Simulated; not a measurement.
PbS: several calculations on one system

## 1. Scan

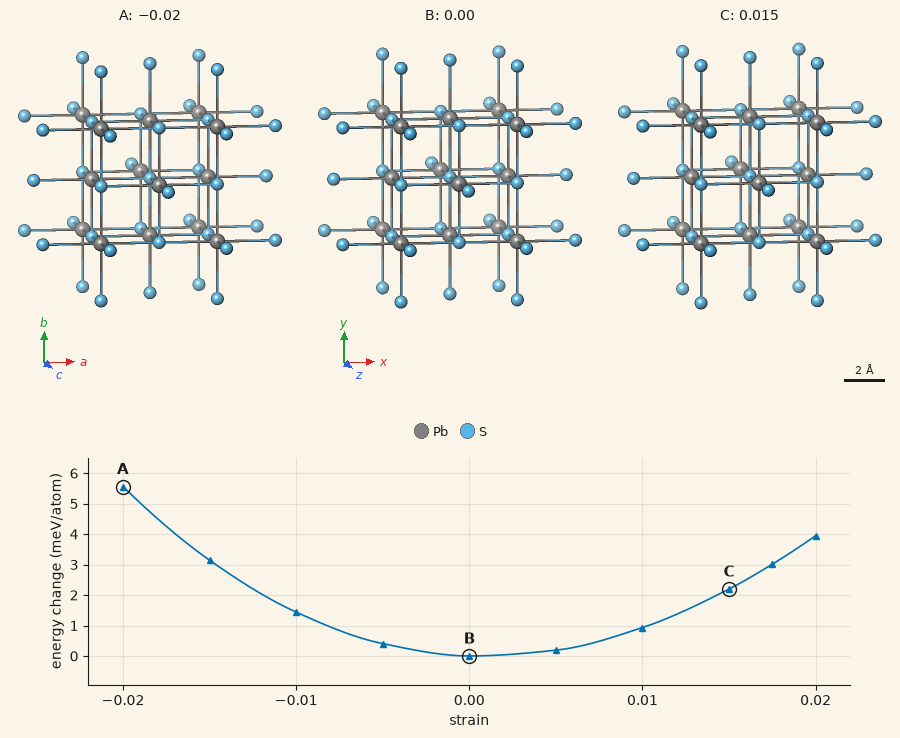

A scan of crystalline PbS (Fm-3m): the cell is strained along y alone, with the atoms kept at their fractional coordinates. x, y and z are the Cartesian axes of the input. The lettered frames are marked on the plot. The picture is a ball-and-stick view of the conventional cell (4 times the calculation's cell), seen along the c axis, with a slight tilt. Lengths and directions refer to the drawn axes.

Level of theory: DFT PBE+D3(BJ), scalar-relativistic, plane waves, PAW. Settings: plane-wave cutoff 420 eV; k-point mesh 10 × 10 × 10; occupations gaussian; smearing width 0.03 eV; no spin polarisation. Energies (free energies at the smearing named) are counted from the cell as listed in its source, which wasn't relaxed.

Question: Describe the profile.

Answer: Of the computed points the lowest is at the strain 0.00, 0.00 meV/atom. At the ends of the scan the energy is 5.56 meV/atom (−0.02) and 3.95 meV/atom (0.02). The curvature at zero strain, (1/V) d²E/dε², is about 150 GPa; it is C₂₂ with clamped ions. The distortion takes the space group from Fm-3m to I4/mmm. At the strain −0.02 the cell of the drawing goes b 5.930 → 5.811 Å.

## 2. Scan

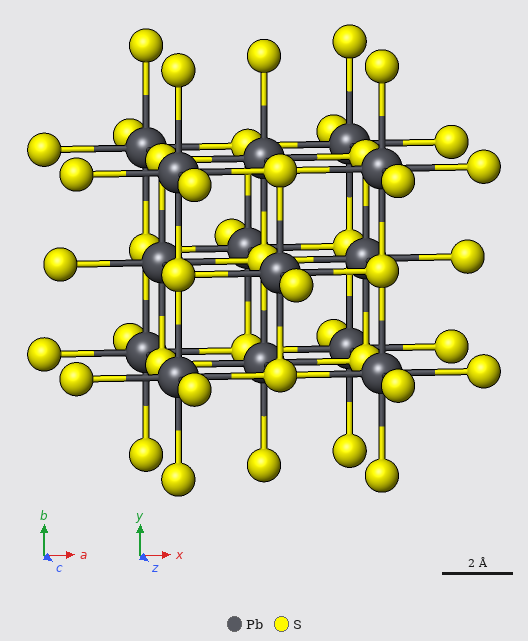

Crystalline PbS (Fm-3m): the cell is strained equally along x and y and separately along z, with the atoms kept at their fractional coordinates. x, y and z are the Cartesian axes of the input. The picture shows the reference cell. A ball-and-stick model of the conventional cell (4 times the calculation's cell), seen along the c axis, with a slight tilt. Lengths and directions refer to the drawn axes.

These are results of DFT PBE+D3(BJ), scalar-relativistic, plane waves, PAW, not measurements. Set-up: plane-wave cutoff 420 eV; k-point mesh 10 × 10 × 10; occupations gaussian; smearing width 0.03 eV; no spin polarisation. Energies (free energies at the smearing named) are counted from the cell as listed in its source, which wasn't relaxed.

Input file:
```yaml
crystal:
  lattice:
    - [0.0, 2.965, 2.965]
    - [2.965, 0.0, 2.965]
    - [2.965, 2.965, 0.0]
  atoms:
    - { symbol: Pb, position: [0.0, 0.0, 0.0] }
    - { symbol: S, position: [0.5, 0.5, 0.5] }
basis:
  ecutwfc: 420
kpoints:
  mp_grid: { grid: [10, 10, 10] }
hamiltonian:
  xc: pbe
  dispersion: d3bj
scf:
  occupations: { method: gaussian, width: 0.03 }
output:
  forces: true
  stress: true
  eigenvalues: true
```

Question: What energies does the calculation give on a grid with rows −0.050, −0.025, 0.000, 0.025, 0.050 and columns −0.050, −0.025, 0.000, 0.025, 0.050 (strain along x and y; strain along z)?

Answer: Rows: strain along x and y; columns: strain along z; values in meV/atom.

```tsv
	−0.050	−0.025	0.000	0.025	0.050
−0.050	127.1	93.7	80.1	81.0	92.2
−0.025	61.5	30.3	18.9	22.2	36.2
0.000	37.7	8.7	0.0	6.2	23.0
0.025	45.5	19.5	13.7	22.6	40.9
0.050	77.0	54.1	50.0	55.4	67.0
```

In pairs of (strain along x and y; strain along z): the lowest computed point lies at (0.000, 0.000) (0.0 meV/atom), the highest at (−0.050, −0.050) (127.1 meV/atom). The valley is tilted: raising the in-plane strain is made harder by raising the strain along z. Over the ranges scanned the energy rises more along the first axis, the in-plane strain. The pressure runs from −4.2 GPa at (0.050, 0.050) to 12.3 GPa at (−0.050, −0.050).

As a map, interpolated between the computed points (dots):

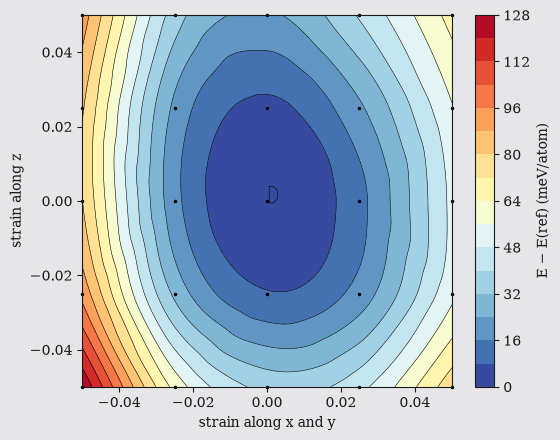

## 3. Energy map

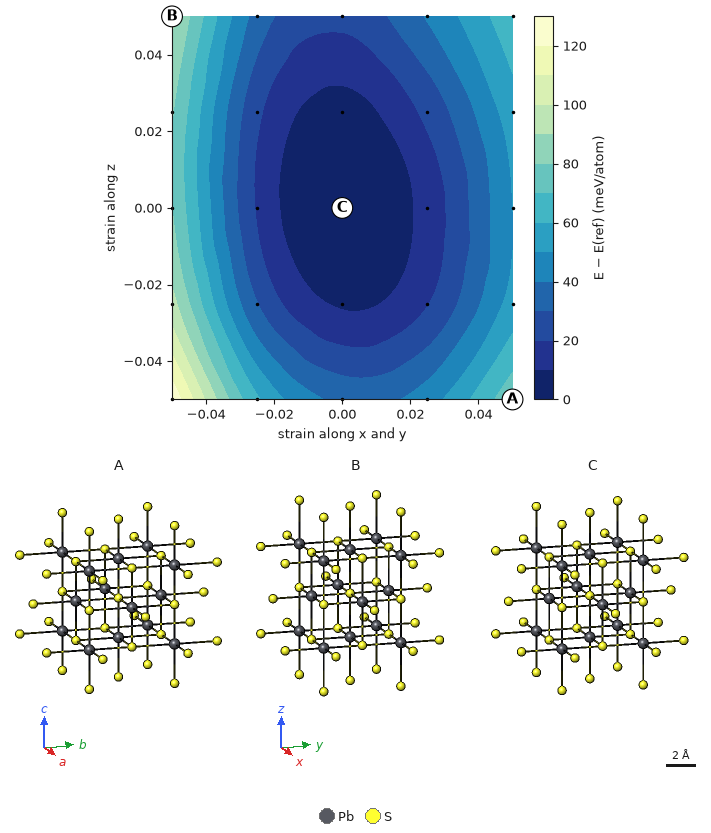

Energy scan for crystalline PbS (Fm-3m), in which the cell is strained equally along x and y and separately along z, with the atoms kept at their fractional coordinates. x, y and z are the Cartesian axes of the input. The map is interpolated between the computed points (dots). The lettered frames are marked on it. Style: ball-and-stick. Shown: the conventional cell (4 times the calculation's cell), slightly off an axis. Lengths and directions refer to the drawn axes.

Theory: DFT PBE+D3(BJ), scalar-relativistic, plane waves, PAW. (plane-wave cutoff 420 eV; k-point mesh 10 × 10 × 10; occupations gaussian; smearing width 0.03 eV; no spin polarisation). Energies (free energies at the smearing named) are counted from the cell as listed in its source, which wasn't relaxed.

Question: Where is the lowest point of the map, and what else does it tell?

Answer: In pairs of (strain along x and y; strain along z): the lowest computed point lies at (0.000, 0.000) (0.0 meV/atom), the highest at (−0.050, −0.050) (127.1 meV/atom). The valley is tilted: raising the in-plane strain is made harder by raising the strain along z. Over the ranges scanned the energy rises more along the first axis, the in-plane strain. The pressure runs from −4.2 GPa at (0.050, 0.050) to 12.3 GPa at (−0.050, −0.050). The frames lie at A (0.050, −0.050): 77.0 meV/atom, B (−0.050, 0.050): 92.2 meV/atom, C (0.000, 0.000): 0.0 meV/atom.

The computed points:

Rows: strain along x and y; columns: strain along z; values in meV/atom.

|  | −0.050 | −0.025 | 0.000 | 0.025 | 0.050 |
| --- | --- | --- | --- | --- | --- |
| −0.050 | 127.1 | 93.7 | 80.1 | 81.0 | 92.2 |
| −0.025 | 61.5 | 30.3 | 18.9 | 22.2 | 36.2 |
| 0.000 | 37.7 | 8.7 | 0.0 | 6.2 | 23.0 |
| 0.025 | 45.5 | 19.5 | 13.7 | 22.6 | 40.9 |
| 0.050 | 77.0 | 54.1 | 50.0 | 55.4 | 67.0 |

Timing: 34 of the runs behind this (PBE+D3(BJ) single point; inputs of 2 atoms) needed 2 to 4.9 s of wall time each (median 4.4 s), on one thread (processor not recorded). The program was a development build.
